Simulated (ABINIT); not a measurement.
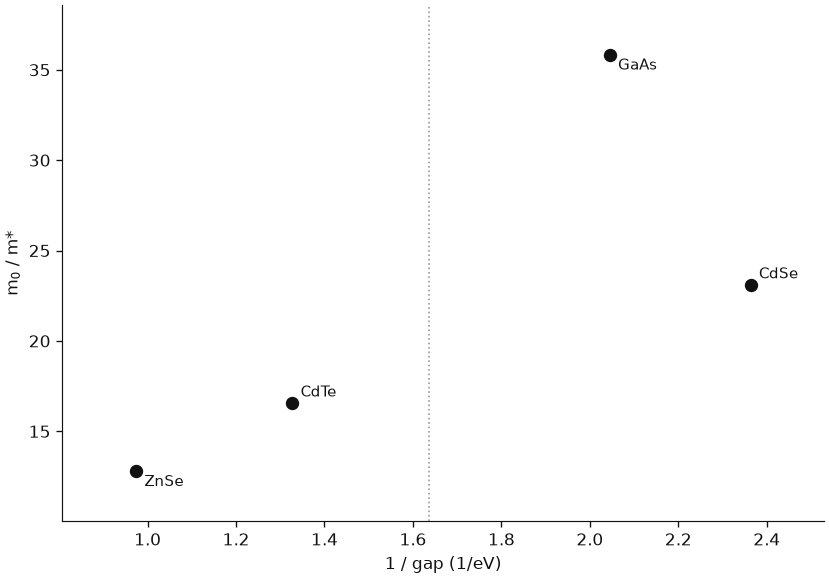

Inverse electron mass at the conduction-band bottom at Γ (harmonic mean of the principal masses, from density-functional perturbation theory in ABINIT) against the inverse direct gap on the same cell, functional and potentials, for zincblende compounds. No spin polarisation, no spin-orbit coupling; potentials: PseudoDojo NC SR LDA v0.4.1 standard, PseudoDojo NC SR PBEsol v0.4 stringent and PseudoDojo NC SR PBEsol v0.4.1 standard.

| compound | functional | a (Å) | gap at Γ (eV) | m*/m0 |
| --- | --- | --- | --- | --- |
| CdSe | PBEsol | 6.141 | 0.423 | 0.043 |
| GaAs | LDA | 5.601 | 0.489 | 0.0279 |
| CdTe | PBEsol | 6.410 | 0.753 | 0.060 |
| ZnSe | LDA | 5.668 | 1.027 | 0.078 |

InP (PBEsol, a = 5.861 Å) has a gap of 0.611 eV (dotted line). Estimate its electron mass.

The two-band k·p rule m0/m* = 1 + Ep/Eg turns each pair into an energy Ep: CdSe 9.3, GaAs 17.0, CdTe 11.7 and ZnSe 12.1 eV, with a median of 11.9 eV. Ep varies from compound to compound, so the gap fixes the mass only roughly. With the median, m*/m0 = 1/(1 + 11.9/0.611) = 0.049. The run gives 0.048 (Ep = 12.2 eV), so the estimate is 2 % high.

This Ep is only what the two-band rule gives at this level of theory; tabulated Kane energies are larger. An understated gap makes such a mass too light. Spin-orbit coupling is left out, which matters for Te, In, Se and As. The usual form of CdSe is wurtzite, though both occur. GaAs: the cell was built by a generator and isn't the measured one. ZnSe: the cell was built from a pattern and not relaxed, so its bond lengths can be off.

Time and hardware: 10 timed runs behind this (inputs of 2 atoms) took 30 s to 3.5 min of wall time each (median 73 s), on 1 to 4 threads or MPI ranks of various AMD EPYC, Arm Neoverse and Intel Xeon processors. For example: PBEsol single point (3 runs), 30 to 91 s each on 1 to 4 threads or MPI ranks; LDA single point (2 runs), 43 to 46 s each on one thread. Launch command of the longest: `abinit run.abi > log 2>&1`. This isn't a like-for-like benchmark. The hosts were shared with other jobs.
